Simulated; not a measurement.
## A series of single points on MgO

System: MgO (8 atoms in the cell).
Method: DFT PBE, scalar-relativistic, plane waves, PAW, PAW set soft_1, no spin polarisation.

The 6 runs differ only in the geometry, by a shift of atoms along one path in a fixed cell. The shift s is measured from run 4: Mg1 moves along the Cartesian direction (0.00, 1.00, 0.00), and Mg2, Mg3, Mg4, O5, O6, O7 and O8 with it in fixed proportion. The structure derives from a Materials Project entry.

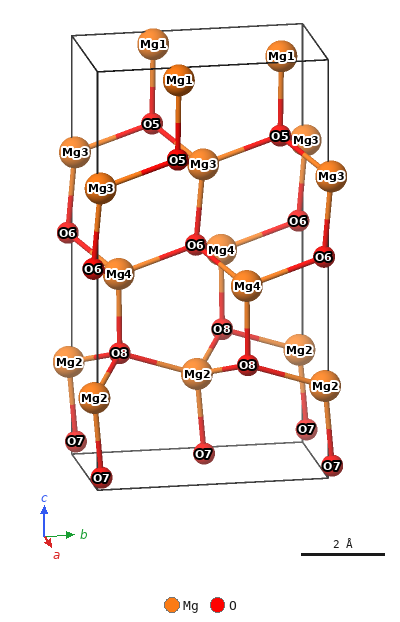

Figure 1. The structure of run 4 (ball-and-stick view of the cell 2 times as large as that of the calculation, set on its symmetry axes, seen slightly off an axis; atoms are numbered from 1 in the order of the input).

### Input of run 4
```yaml
crystal:
  lattice:
    - [3.2805263433, 0.0, 0.0]
    - [-1.6402631717, 2.8410191511, 0.0]
    - [0.0, 0.0, 10.5138967343]
  atoms:
    - { symbol: Mg, position: [0.3526925833, 0.7053851667, 0.9694906392] }
    - { symbol: Mg, position: [-0.0134979456, -0.0269958911, 0.2208211786] }
    - { symbol: Mg, position: [0.0134979456, 0.0269958911, 0.7208211786] }
    - { symbol: Mg, position: [0.6473074167, 0.2946148333, 0.4694906392] }
    - { symbol: O, position: [0.347934402, 0.695868804, 0.7800420079] }
    - { symbol: O, position: [-0.0177099873, -0.0354199746, 0.5296443544] }
    - { symbol: O, position: [0.0177099873, 0.0354199746, 0.0296443544] }
    - { symbol: O, position: [0.652065598, 0.304131196, 0.2800420079] }
basis:
  ecutwfc: 520.0
kpoints:
  mp_grid: { grid: [9, 9, 2] }
hamiltonian:
  xc: pbe
  pseudopotentials: { kind: paw, paw: { folder: soft_1 } }
scf:
  occupations: { method: gaussian, width: 0.05 }
output:
  forces: true
  stress: true
  eigenvalues: true
```

Command:
```bash
dft run input.yaml --threads 2 --pin off --max-ram 4096MiB --backend cpu --events-out ev --progress --plain --runs-dir out
```

Run 3 differs from it as follows:
```diff
-    - { symbol: Mg, position: [0.3526925833, 0.7053851667, 0.9694906392] }
-    - { symbol: Mg, position: [-0.0134979456, -0.0269958911, 0.2208211786] }
-    - { symbol: Mg, position: [0.0134979456, 0.0269958911, 0.7208211786] }
-    - { symbol: Mg, position: [0.6473074167, 0.2946148333, 0.4694906392] }
-    - { symbol: O, position: [0.347934402, 0.695868804, 0.7800420079] }
-    - { symbol: O, position: [-0.0177099873, -0.0354199746, 0.5296443544] }
-    - { symbol: O, position: [0.0177099873, 0.0354199746, 0.0296443544] }
-    - { symbol: O, position: [0.652065598, 0.304131196, 0.2800420079] }
+    - { symbol: Mg, position: [0.3139740833, 0.6279481667, 0.9694906392] }
+    - { symbol: Mg, position: [0.0134979456, 0.0269958911, 0.2208211786] }
+    - { symbol: Mg, position: [-0.0134979456, -0.0269958911, 0.7208211786] }
+    - { symbol: Mg, position: [0.6860259167, 0.3720518333, 0.4694906392] }
+    - { symbol: O, position: [0.3187322647, 0.6374645293, 0.7800420079] }
+    - { symbol: O, position: [0.0177099873, 0.0354199746, 0.5296443544] }
+    - { symbol: O, position: [-0.0177099873, -0.0354199746, 0.0296443544] }
+    - { symbol: O, position: [0.6812677353, 0.3625354707, 0.2800420079] }
```

### Results, with one run withheld

```csv
run,shift s of Mg1 (Å),"free energy per atom, from the lowest run given (meV)",pressure (GPa),gap on the mesh (eV),force along the path (eV/Å)
1,−0.4400,41.45,−0.56,3.14,2.319
2,−0.3300,15.36,−0.30,3.30,1.476
3,−0.2200,?,?,?,?
4,0.0000,0.00,−0.10,3.43,−0.537
5,0.1100,10.29,−0.37,3.35,−0.938
6,0.2200,25.19,−0.81,3.25,−1.206
```

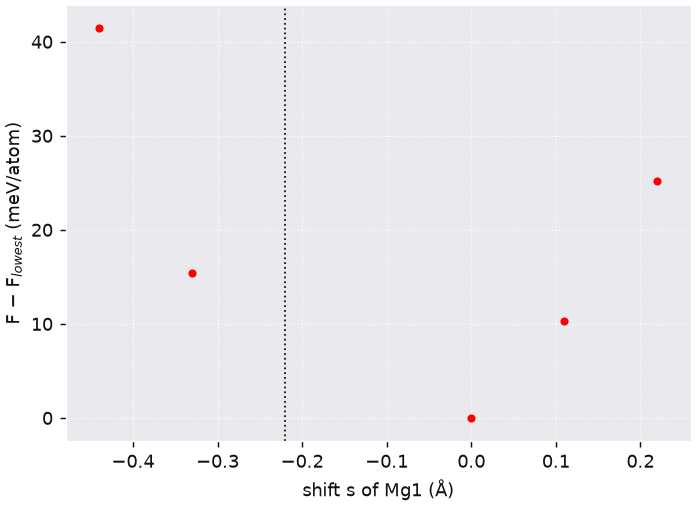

Figure 2. Free energy per atom of the runs given; the dotted line marks run 3.

Fit the runs given and predict run 3.

A cubic polynomial in the coordinate, fitted to the 5 runs given, misses them by at most 0.05 meV per atom. With x = s + 0.0880, it reads F = −3.5107 + 13.439 x + 325.38 x² − 215.18 x³ (meV per atom). At run 3 it gives 0.88 meV per atom, and the run itself gives 0.65. The slope of the fit gives a force −dF/ds of 0.670 eV/Å along the path (summed over the atoms that move), and the printed forces give 0.678 eV/Å. The fit has its minimum at s = −0.1082 Å. The gap on the mesh lies between 3.14 eV (run 1) and 3.43 eV (run 4); run 3 has 3.42 eV. These are gaps of this functional on this mesh, which can miss the band edges; they aren't the measured gap.

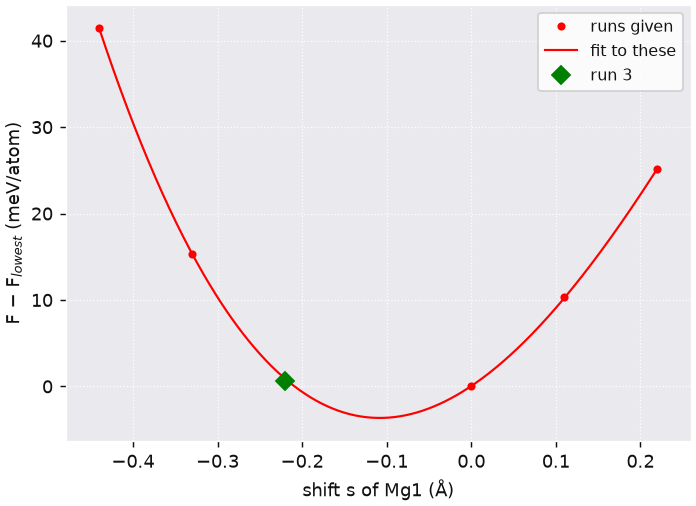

Figure 3. The fit and the withheld run.

### Output, shortened to warnings, some set-up lines, iterations and results (run 3)
```
Basis set: ecut = 520 eV, 2607 PW (Γ), exchange–correlation on 50×50×160 points (8 copies of the dense FFT grid, shifted against one another)
Symmetry: 4 space group operations
k-points: 50 of 162
Initial density: superposition of atomic densities (chi_scale 0.1, normalization cell, long waves kept (reshape's long-wave potential 0.00 eV rms))
[...]
SCF iter   1: F=—  HF=-9976.416486 eV  |F-HF|=—  |Δ(HF+E_count)|=         —  Δρ=6.86e-2  dr2=3.79e0  ethr=3.10e-3  ⟨swp⟩=6.5  Hψ=9044  notcnv=0  defer=1
SCF iter   2: F=—  HF=-9975.863179 eV  |F-HF|=—  |Δ(HF+E_count)|=   5.53e-1  Δρ=3.60e-2  dr2=1.27e0  ethr=3.10e-3  ⟨swp⟩=2.2  Hψ=3773  notcnv=0  defer=187
SCF iter   3: F=—  HF=-9975.824767 eV  |F-HF|=—  |Δ(HF+E_count)|=   3.84e-2  Δρ=6.20e-3  dr2=5.18e-2  ethr=1.98e-3  ⟨swp⟩=3.0  Hψ=3426  notcnv=0  defer=187
SCF iter   4: F=—  HF=-9975.838830 eV  |F-HF|=—  |Δ(HF+E_count)|=   1.41e-2  Δρ=1.57e-3  dr2=1.69e-3  ethr=8.09e-5  ⟨swp⟩=2.0  Hψ=2626  notcnv=0  defer=187
SCF iter   5: F=—  HF=-9975.841530 eV  |F-HF|=—  |Δ(HF+E_count)|=   2.70e-3  Δρ=4.29e-4  dr2=7.17e-5  ethr=2.64e-6  ⟨swp⟩=2.0  Hψ=3426  notcnv=0  defer=87
SCF iter   6: F=—  HF=-9975.841739 eV  |F-HF|=—  |Δ(HF+E_count)|=   2.09e-4  Δρ=1.07e-4  dr2=5.67e-6  ethr=1.12e-7  ⟨swp⟩=2.0  Hψ=3400  notcnv=0  defer=87
SCF iter   7: F=—  HF=-9975.841751 eV  |F-HF|=—  |Δ(HF+E_count)|=   1.25e-5  Δρ=3.57e-5  dr2=4.82e-7  ethr=8.85e-9  ⟨swp⟩=2.0  Hψ=3413  notcnv=0  defer=87
SCF iter   8: F=-9975.841751 eV  HF=-9975.841751 eV  |F-HF|=1.27e-8  |Δ(HF+E_count)|=   2.26e-7  Δρ=4.77e-6  dr2=1.81e-8  ethr=1.56e-10  ⟨swp⟩=9.9  Hψ=8853  notcnv=0
SCF 1 converged in 8 iterations: F = -9975.841751 eV  dr2 = 1.81e-8
SCF converged after 8 iterations
Free energy (F): -9975.841751 eV
Harris-Foulkes:  -9975.841751 eV  (|F-HF|=1.27e-8)
Internal energy: -9975.841751 eV  (E = F + TS)
E sigma→0 (E₀):  -9975.841751 eV
Fermi energy:    6.177973 eV
--- Per-component energies (eV) ---
  E_band       = -1365.181674
  E_kinetic    = 964.553424
  E_local      = -7901.426060  (includes V_loc(G=0)·N_el)
  E_nonlocal   = 988.582030
  E_hartree    = 2717.822469
  E_xc         = -398.691687
  E_vxc        = -510.305492  (∫ρ·V_xc dr)
  E_paw        = -1852.788734  (= ΣΔE_a)
  E_vpaw       = -342.233129  (= ΣTr[D̂ρ^β])
  E_aug_tail   = 0.000934  (compensation charges beyond the density's cutoff)
  E_ewald      = -4493.894128
  E_smearing   = -0.000000  (= −TS)
  E_closure    = 0.000000  (closes the sum)
  Σ components = -9975.841751   (vs F -9975.841751, Δ=0.00e0)
--- Forces (eV/Å), atoms counted from 1 ---
  atom   1  Mg    -0.00000000     0.13784243    -0.02017552
  atom   2  Mg     0.00000000    -0.09665015    -0.02117072
  atom   3  Mg    -0.00000000     0.09665015    -0.02117072
  atom   4  Mg     0.00000000    -0.13784243    -0.02017552
  atom   5  O     -0.00000000     0.07364202     0.00900779
  atom   6  O      0.00000000    -0.08574314     0.03240336
  atom   7  O     -0.00000000     0.08574314     0.03240336
  atom   8  O      0.00000000    -0.07364202     0.00900779
  max |Σ_I F_I| component: 1.30e-4 eV/Å
--- Stress (GPa, compression-positive) ---
       -1.081089      -0.000000      -0.000000
       -0.000000       0.833128      -0.000000
       -0.000000      -0.000000      -0.009859
  P = ⅓ Tr σ = -0.0859 GPa (-0.859 kbar)
```

Timing: 6 timed runs behind this (PBE single point; inputs of 8 atoms) took 20 to 22 s of wall time each (median 20 s), on 2 threads of Arm Neoverse N1. The hosts were shared, and the program was a development build.
